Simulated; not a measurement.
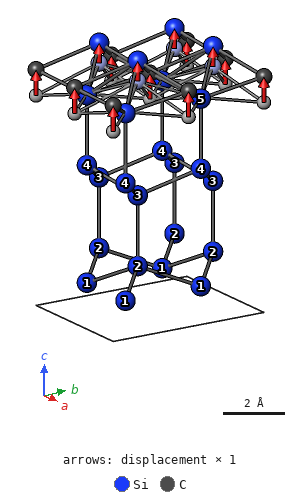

This is a constrained relaxation of a slab of composition Si₆C (cut from the P6_3/mmc phase). The starting structure is drawn faded, the final one solid; red arrows show the displacements, at their true length.

A ball-and-stick model of the 2 × 2 repeat of the cell, outlined in the plane, without the vacuum, seen slightly off an axis.

Case: C put at a hollow Si-Si site. The slab is the (0 0 1) face of Si with C on it. 3 atoms are held fixed.

These are results of an electronic-structure code, DFT PBEsol, scalar-relativistic, plane waves, PAW, not measurements. Settings: plane-wave cutoff 420 eV; k-point mesh 9 × 9 × 1; occupations gaussian; smearing width 0.05 eV; collinear spin; dipole correction; atoms relaxed in a fixed cell; force threshold 0.03 eV/Å; at most 70 steps.

### What happened in the run?

After 8 geometry steps the energy has fallen by 0.793 eV per cell of the calculation. The largest force component left free by the constraints goes from 1 to 0.00086 eV/Å. The C atom moves most: 0.87 Å along the normal (+c). Largest moves by element: C 0.87 Å, Si 0.68 Å. The lattice vectors keep their values. Some distances before and after: Si–Si 2.308 → 2.610 Å, C–Si 2.408 → 2.340 Å, C–Si 2.227 → 2.293 Å, Si–Si 2.393 → 2.342 Å. Bond angles that change, for instance: Si–Si–Si 111.9° → 94.2°, Si–C–Si 118.3° → 113.0°. The program noted that the starting moments weren't kept.

Limits of the set-up: the periodic images lie only 3.8 Å apart, so the values are limited by the cell's size.

Run time: the PBEsol relaxation behind this (7 atoms in its input) needed 4 min of wall time on 2 threads of Intel Xeon at 2.5 GHz (Skylake/Cascade Lake), with a peak memory of 0.63 GiB. Launch command: `dft run input.yaml --threads 2 --pin off --max-ram 5120MiB --backend cpu --events-out ev --progress --plain --runs-dir out`. The host was shared, so the time is rough. The program was a development build.
